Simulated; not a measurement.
# PbCl2: a trial structure relaxed

Where does PbCl2 go from the start given, structure listed in a database for this formula (Pnma, No. 62)?

Program: an electronic-structure code. Level of theory: DFT PBE, scalar-relativistic, plane waves, PAW. These are calculated values, not measurements.

### 1 The starting structure

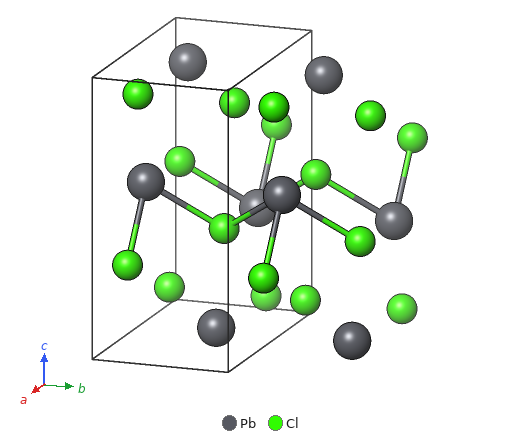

Start, viewed slightly off an axis; lead dark grey, chlorine green. 1×2×1 cells are drawn.

As a file:

```
CELL_PARAMETERS angstrom
7.67151 0.00000 0.00000
0.00000 4.54803 0.00000
0.00000 0.00000 9.17111
ATOMIC_POSITIONS crystal
Pb 0.26365 0.25000 0.90945
Pb 0.73635 0.75000 0.09055
Pb 0.76365 0.25000 0.59055
Pb 0.23635 0.75000 0.40945
Cl 0.48277 0.25000 0.15765
Cl 0.51723 0.75000 0.84235
Cl 0.98277 0.25000 0.34235
Cl 0.01723 0.75000 0.65765
Cl 0.64146 0.75000 0.42263
Cl 0.35854 0.25000 0.57737
Cl 0.14146 0.75000 0.07737
Cl 0.85854 0.25000 0.92263
```

### 2 Quick check of gap, pressure and forces

Contents of input.yaml:

```yaml
crystal:
  lattice:
    - [7.67151188, 0.0, 0.0]
    - [0.0, 4.54802648, 0.0]
    - [0.0, 0.0, 9.17110966]
  atoms:
    - { symbol: Pb, position: [0.26365269, 0.25, 0.90944598] }
    - { symbol: Pb, position: [0.73634731, 0.75, 0.09055402] }
    - { symbol: Pb, position: [0.76365269, 0.25, 0.59055402] }
    - { symbol: Pb, position: [0.23634731, 0.75, 0.40944598] }
    - { symbol: Cl, position: [0.48276899, 0.25, 0.15764769] }
    - { symbol: Cl, position: [0.51723101, 0.75, 0.84235231] }
    - { symbol: Cl, position: [0.98276899, 0.25, 0.34235231] }
    - { symbol: Cl, position: [0.01723101, 0.75, 0.65764769] }
    - { symbol: Cl, position: [0.64146135, 0.75, 0.42262662] }
    - { symbol: Cl, position: [0.35853865, 0.25, 0.57737338] }
    - { symbol: Cl, position: [0.14146135, 0.75, 0.07737338] }
    - { symbol: Cl, position: [0.85853865, 0.25, 0.92262662] }
basis:
  ecutwfc: 420
kpoints:
  mp_grid: { grid: [4, 4, 2] }
hamiltonian:
  xc: pbe
scf:
  occupations: { method: gaussian, width: 0.1 }
  lower_state_search: "off"
output:
  forces: true
  stress: true
  eigenvalues: true
```

The run is started by

```console
$ dft run input.yaml --threads 1 --pin off --max-ram 2560MiB --backend cpu --events-out ev --progress --plain --runs-dir out
```

Log (excerpt; [...] marks lines left out):

```text
[...]
SCF converged after 6 iterations
Free energy (F): -56275.502481 eV
[...]
E sigma→0 (E₀):  -56275.502481 eV
Fermi energy:    6.278634 eV
[...]
--- Forces (eV/Å), atoms counted from 1 ---
  atom   1  Pb     0.00314158     0.00000000    -0.03291333
  atom   2  Pb    -0.00314158     0.00000000     0.03291333
  atom   3  Pb     0.00314158     0.00000000     0.03291333
  atom   4  Pb    -0.00314158     0.00000000    -0.03291333
  atom   5  Cl     0.02329127     0.00000000     0.03584640
  atom   6  Cl    -0.02329127    -0.00000000    -0.03584640
  atom   7  Cl     0.02329127     0.00000000    -0.03584640
  atom   8  Cl    -0.02329127    -0.00000000     0.03584640
[...]
--- Stress (GPa, compression-positive) ---
        1.238239       0.000000       0.000000
        0.000000       1.281944       0.000000
        0.000000       0.000000       1.315625
  P = ⅓ Tr σ = 1.2786 GPa (12.786 kbar)
--- Band table (eV; the first three rows and the last of 18) ---
[...]
```

Run time: 20 s. Hardware: 1 thread of Arm Neoverse V1, shared host; peak memory 0.63 GiB.

The probe gives pressure 1.3 GPa, largest force 0.05 eV/Å, gap on this mesh 3.87 eV. The gap decides the next run's mesh: 4×6×4 points and a smearing of 0.02 eV.

(Continued in part 2 of 3.)
